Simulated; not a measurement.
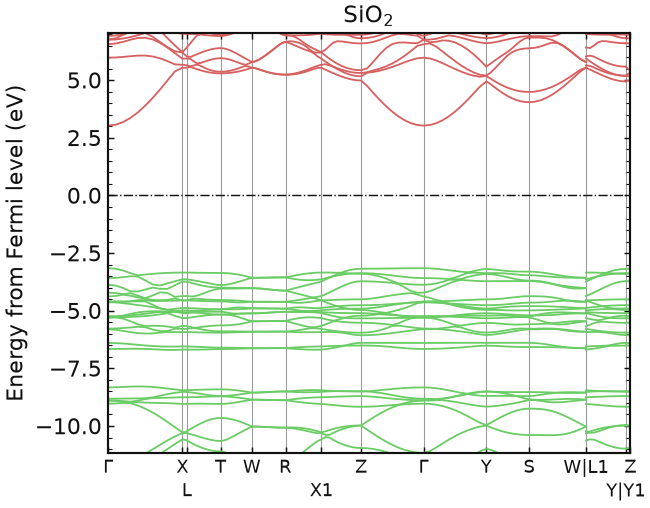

Band structure. Energies are counted from the Fermi level.

System: SiO2, space group Imma (No. 74), 12 atoms in the primitive cell.

Space group Imma (No. 74). a = 5.247 Å, b = 9.554 Å, c = 8.883 Å, α = 90.00°, β = 90.00°, γ = 90.00°
```tsv
atom	site	symmetry	x	y	z
Si	8h	m..	0.5000	0.9154	0.3449
O	4a	2/m..	0.5000	0.0000	0.5000
O	8g	.2.	0.2500	0.0432	0.7500
O	4e	mm2	0.5000	0.2500	0.6193
```

Method: r2SCAN, built-in PAW, no spin polarisation, no spin-orbit coupling, 6×6×6 k mesh, 500 eV cutoff.

Q: What does the band structure say about the gap?

A: The material is gapped. The gap along this path is 6.19 eV and direct: both edges lie at Γ. At Z the top valence band lies only 0.02 eV lower.

Q: How many bands meet at the valence-band top?

A: The top valence level at Γ is a single band, not degenerate (spin aside).

Q: What are the direct gaps at X, W and L?

A: The direct gaps are 8.88 eV at X, 9.11 eV at W and 8.89 eV at L.

The PAW data sets were made with another functional. LDA, GGA and most meta-GGA functionals understate gaps. The usual form of SiO2 is α-quartz. In reduced coordinates of the cell that was run, X is (0.325, −0.325, −0.325), L is (0.292, −0.359, −0.292), T is (0, −0.5, 0), W is (−0.25, −0.25, −0.25), R is (0, 0, −0.5), X1 is (−0.325, 0.325, −0.675), Z is (−0.5, 0.5, −0.5), Y is (−0.466, −0.466, 0.466), S is (−0.5, 0, 0), L1 is (−0.292, −0.641, 0.292) and Y1 is (−0.534, 0.466, −0.466).

Cost: the r2SCAN band structure behind this (12 atoms in its input) took 40 s of wall time on 4 threads of Arm Neoverse V2, with a peak memory of 2 GiB. Command: `dft run input.yaml --threads 4 --pin off --max-ram 11264MiB --backend cpu --events-out ev --progress --plain --runs-dir out`. The host was shared, and the program was a development build.
